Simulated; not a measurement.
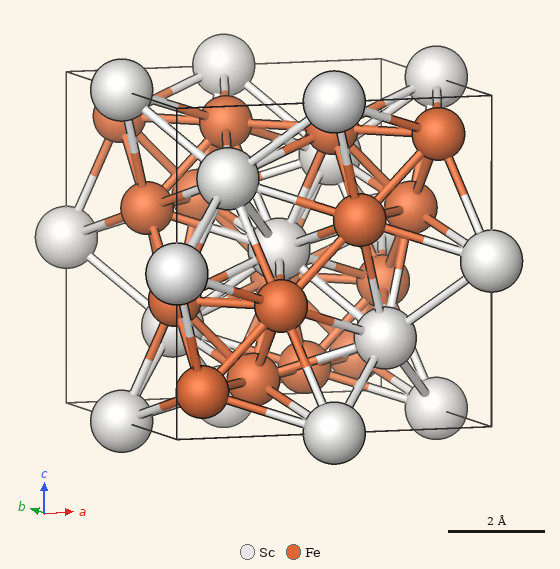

This is solid ScFe$_{2}$ (set up in Fd-3m). Style: ball-and-stick. Shown: the conventional cell (4 times the calculation's cell), slightly off an axis. Lengths and directions refer to the drawn axes.

Theory: DFT PBE, scalar-relativistic, plane waves, PAW. Settings: plane-wave cutoff 420 eV; k-point mesh 10 × 10 × 10; occupations gaussian; smearing width 0.1 eV; collinear spin.

Now this is done to it. All lengths are scaled by +1.0 % (volume +3.0 %), the atoms keeping their fractional coordinates. No relaxation follows.

Predict the response.

Answer. The energy rises by 4.8 meV per atom. Pressure: 0.0 GPa before, −3.6 GPa after. All forces vanish by symmetry. The absolute magnetisation per cell goes from 8.53 to 9.01 μB (net moment 5.43 and 5.66 μB). Among the bonded contacts that change: Sc–Sc 3.012 → 3.042 Å, Fe–Sc 2.884 → 2.912 Å, Fe–Fe 2.459 → 2.484 Å. The space group stays Fd-3m (No. 227).

Wall-clock times with 6 atoms in the input: PBE single point, 46 s; PBE cell relaxation, 2.7 min. They ran on one thread (processor not recorded). This isn't a like-for-like benchmark. The program was a development build.
